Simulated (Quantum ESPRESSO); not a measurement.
# Run report: TiNi, band-structure run (part 2 of 2)

TiNi (P4/mmm, 2 atoms in the cell); Kohn-Sham DFT of a periodic cell, PBEsol, GBRV 1.5 PBEsol, spin-polarised (Quantum ESPRESSO 7.5); cutoff 612.26 eV, 10×10×8 k-mesh, fermi-dirac of 0.05 eV, collinear spins. The structure derives from a Materials Project entry.

Geometry of the input (Å; fractional positions):
```
2.7358  0.0000  0.0000
0.0000  2.7358  0.0000
0.0000  0.0000  3.5814
Ni 0.0000  0.0000  0.0000
Ti 0.5000  0.5000  0.5000
```

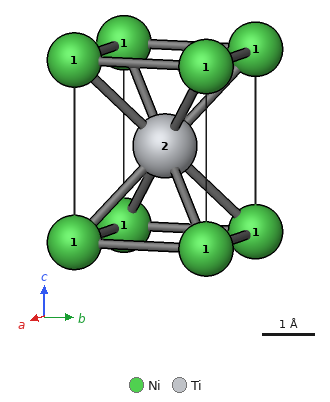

Figure 1. The structure as given in the input (ball-and-stick view of the cell of the calculation, seen slightly off an axis; atoms are numbered from 1 in the order of the input). An atom can appear more than once, as a periodic image.

## Output, continued
```
     iteration #  9     ecut=    45.00 Ry     beta= 0.30
     Davidson diagonalization with overlap
     ethr =  2.92E-04,  avg # of iterations =  1.0

     negative rho (up, down):  4.052E-04 5.036E-04

     total energy              =    -462.28537706 Ry
     estimated scf accuracy    <       0.33700764 Ry

     total magnetization       =     0.22 Bohr mag/cell
     absolute magnetization    =     0.23 Bohr mag/cell

     iteration # 10     ecut=    45.00 Ry     beta= 0.30
     Davidson diagonalization with overlap
     ethr =  2.92E-04,  avg # of iterations =  1.0

     negative rho (up, down):  3.880E-04 4.701E-04

     total energy              =    -462.27657243 Ry
     estimated scf accuracy    <       0.09883891 Ry

     total magnetization       =     0.20 Bohr mag/cell
     absolute magnetization    =     0.21 Bohr mag/cell

     iteration # 11     ecut=    45.00 Ry     beta= 0.30
     Davidson diagonalization with overlap
     ethr =  2.92E-04,  avg # of iterations =  1.0

     negative rho (up, down):  3.889E-04 4.707E-04

     total energy              =    -462.28257446 Ry
     estimated scf accuracy    <       0.00032046 Ry

     total magnetization       =     0.15 Bohr mag/cell
     absolute magnetization    =     0.16 Bohr mag/cell

     iteration # 12     ecut=    45.00 Ry     beta= 0.30
     Davidson diagonalization with overlap
     ethr =  1.07E-06,  avg # of iterations =  2.2

     negative rho (up, down):  3.942E-04 4.736E-04

     total energy              =    -462.28269162 Ry
     estimated scf accuracy    <       0.00051963 Ry

     total magnetization       =     0.15 Bohr mag/cell
     absolute magnetization    =     0.16 Bohr mag/cell

     iteration # 13     ecut=    45.00 Ry     beta= 0.30
     Davidson diagonalization with overlap
     ethr =  1.07E-06,  avg # of iterations =  1.3

     negative rho (up, down):  4.040E-04 4.645E-04

     total energy              =    -462.28165394 Ry
     estimated scf accuracy    <       0.00629653 Ry

     total magnetization       =     0.15 Bohr mag/cell
     absolute magnetization    =     0.16 Bohr mag/cell

     iteration # 14     ecut=    45.00 Ry     beta= 0.30
     Davidson diagonalization with overlap
     ethr =  1.07E-06,  avg # of iterations =  2.0

     negative rho (up, down):  4.053E-04 4.649E-04

     total energy              =    -462.28227581 Ry
     estimated scf accuracy    <       0.00478193 Ry

     total magnetization       =     0.11 Bohr mag/cell
     absolute magnetization    =     0.11 Bohr mag/cell

     iteration # 15     ecut=    45.00 Ry     beta= 0.30
     Davidson diagonalization with overlap
     ethr =  1.07E-06,  avg # of iterations =  1.9

     negative rho (up, down):  4.116E-04 4.596E-04

     total energy              =    -462.28259982 Ry
     estimated scf accuracy    <       0.00009161 Ry

     total magnetization       =     0.11 Bohr mag/cell
     absolute magnetization    =     0.11 Bohr mag/cell

     iteration # 16     ecut=    45.00 Ry     beta= 0.30
     Davidson diagonalization with overlap
     ethr =  3.05E-07,  avg # of iterations =  1.0

     negative rho (up, down):  4.179E-04 4.558E-04

     total energy              =    -462.28261644 Ry
     estimated scf accuracy    <       0.00001534 Ry

     total magnetization       =     0.09 Bohr mag/cell
     absolute magnetization    =     0.09 Bohr mag/cell

     iteration # 17     ecut=    45.00 Ry     beta= 0.30
     Davidson diagonalization with overlap
     ethr =  5.11E-08,  avg # of iterations =  2.0

     negative rho (up, down):  4.247E-04 4.534E-04

     total energy              =    -462.28261982 Ry
     estimated scf accuracy    <       0.00004576 Ry

     total magnetization       =     0.07 Bohr mag/cell
     absolute magnetization    =     0.07 Bohr mag/cell

     iteration # 18     ecut=    45.00 Ry     beta= 0.30
     Davidson diagonalization with overlap
     ethr =  5.11E-08,  avg # of iterations =  1.9

     negative rho (up, down):  4.247E-04 4.530E-04

     total energy              =    -462.28263067 Ry
     estimated scf accuracy    <       0.00002932 Ry

     total magnetization       =     0.05 Bohr mag/cell
     absolute magnetization    =     0.05 Bohr mag/cell

     iteration # 19     ecut=    45.00 Ry     beta= 0.30
     Davidson diagonalization with overlap
     ethr =  5.11E-08,  avg # of iterations =  1.0

     negative rho (up, down):  4.259E-04 4.515E-04

     total energy              =    -462.28263372 Ry
     estimated scf accuracy    <       0.00000138 Ry

     total magnetization       =     0.05 Bohr mag/cell
     absolute magnetization    =     0.05 Bohr mag/cell

     iteration # 20     ecut=    45.00 Ry     beta= 0.30
     Davidson diagonalization with overlap
     ethr =  4.59E-09,  avg # of iterations =  1.7

     negative rho (up, down):  4.293E-04 4.486E-04

     total energy              =    -462.28263440 Ry
     estimated scf accuracy    <       0.00000064 Ry

     total magnetization       =     0.05 Bohr mag/cell
     absolute magnetization    =     0.05 Bohr mag/cell

     iteration # 21     ecut=    45.00 Ry     beta= 0.30
     Davidson diagonalization with overlap
     ethr =  2.14E-09,  avg # of iterations =  2.0

     negative rho (up, down):  4.334E-04 4.450E-04

     total energy              =    -462.28263572 Ry
     estimated scf accuracy    <       0.00000084 Ry

     total magnetization       =     0.03 Bohr mag/cell
     absolute magnetization    =     0.03 Bohr mag/cell

     iteration # 22     ecut=    45.00 Ry     beta= 0.30
     Davidson diagonalization with overlap
     ethr =  2.14E-09,  avg # of iterations =  2.0

     negative rho (up, down):  4.368E-04 4.415E-04

     total energy              =    -462.28263782 Ry
     estimated scf accuracy    <       0.00000027 Ry

     total magnetization       =     0.02 Bohr mag/cell
     absolute magnetization    =     0.02 Bohr mag/cell

     iteration # 23     ecut=    45.00 Ry     beta= 0.30
     Davidson diagonalization with overlap
     ethr =  8.85E-10,  avg # of iterations =  2.1

     negative rho (up, down):  4.387E-04 4.389E-04

     total energy              =    -462.28264044 Ry
     estimated scf accuracy    <       0.00000006 Ry

     total magnetization       =     0.01 Bohr mag/cell
     absolute magnetization    =     0.01 Bohr mag/cell

     iteration # 24     ecut=    45.00 Ry     beta= 0.30
     Davidson diagonalization with overlap
     ethr =  2.11E-10,  avg # of iterations =  2.2

     negative rho (up, down):  4.388E-04 4.388E-04

     total energy              =    -462.28264200 Ry
     estimated scf accuracy    <          4.8E-09 Ry

     total magnetization       =    -0.00 Bohr mag/cell
     absolute magnetization    =     0.00 Bohr mag/cell

     iteration # 25     ecut=    45.00 Ry     beta= 0.30
     Davidson diagonalization with overlap
     ethr =  1.59E-11,  avg # of iterations =  1.7

     negative rho (up, down):  4.388E-04 4.388E-04

     total energy              =    -462.28264200 Ry
     estimated scf accuracy    <          1.1E-09 Ry

     total magnetization       =    -0.00 Bohr mag/cell
     absolute magnetization    =     0.00 Bohr mag/cell

     iteration # 26     ecut=    45.00 Ry     beta= 0.30
     Davidson diagonalization with overlap
     ethr =  3.61E-12,  avg # of iterations =  2.0

     negative rho (up, down):  4.389E-04 4.388E-04

     Magnetic moment per site  (integrated on atomic sphere of radius R)
     atom   1 (R=0.257)  charge= 17.0481  magn= -0.0000
     atom   2 (R=0.257)  charge= 10.1235  magn= -0.0001

     End of self-consistent calculation

     Number of k-points >= 100: set verbosity='high' to print the bands.

     the Fermi energy is    15.8947 ev

!    total energy              =    -462.28264201 Ry
     estimated scf accuracy    <          3.7E-10 Ry
     smearing contrib. (-TS)   =      -0.00154083 Ry
     internal energy E=F+TS    =    -462.28110118 Ry

     The total energy is F=E-TS. E is the sum of the following terms:
     one-electron contribution =    -257.73071744 Ry
     hartree contribution      =     144.06321426 Ry
     xc contribution           =     -53.06365172 Ry
     ewald contribution        =    -295.54994628 Ry

     total magnetization       =    -0.00 Bohr mag/cell
     absolute magnetization    =     0.00 Bohr mag/cell

     convergence has been achieved in  26 iterations

     negative rho (up, down):  4.389E-04 4.388E-04

     Forces acting on atoms (cartesian axes, Ry/au):

     atom    1 type  1   force =     0.00000000    0.00000000    0.00000000
     atom    2 type  2   force =     0.00000000    0.00000000    0.00000000

     Total force =     0.000000     Total SCF correction =     0.000000

     Computing stress (Cartesian axis) and pressure

     negative rho (up, down):  4.389E-04 4.388E-04
          total   stress  (Ry/bohr**3)                   (kbar)     P=      -63.30
  -0.00037317   0.00000000   0.00000000          -54.90        0.00        0.00
   0.00000000  -0.00037317   0.00000000            0.00      -54.90        0.00
   0.00000000   0.00000000  -0.00054449            0.00        0.00      -80.10

=------------------------------------------------------------------------------=
   JOB DONE.
=------------------------------------------------------------------------------=
```

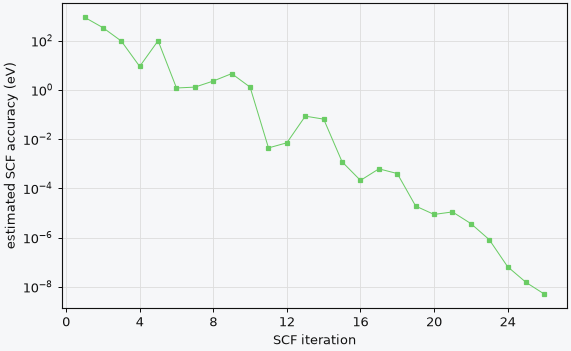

Figure 2. Convergence of the self-consistent field: estimated SCF accuracy against the iteration. The field takes 26 iterations in all.

## Summary

| quantity | value |
| --- | --- |
| outcome | converged |
| space group (tolerance 0.01 Å) | P4/mmm (123) |
| electrons treated | 30 |
| free energy | −6289.6758 eV |
| Fermi energy | 15.895 eV |
| gap on the k-point mesh | none (metallic) |
| net moment of the cell | 0.00 μB |
| integrated absolute moment | 0.00 μB |
| pressure | −6.33 GPa |
| largest force (length of the vector) | under 0.001 eV/Å |
| wall time | 92 s (CPU time 3 min) |
| peak memory | 0.24 GiB |

Notes on the run: negative rho. The cell is under a tension of 6.3 GPa at this level, so it is not at its volume of zero pressure.

Hardware used: 2 MPI ranks of AMD EPYC 7R43 (Zen 3). The host was shared with other jobs.
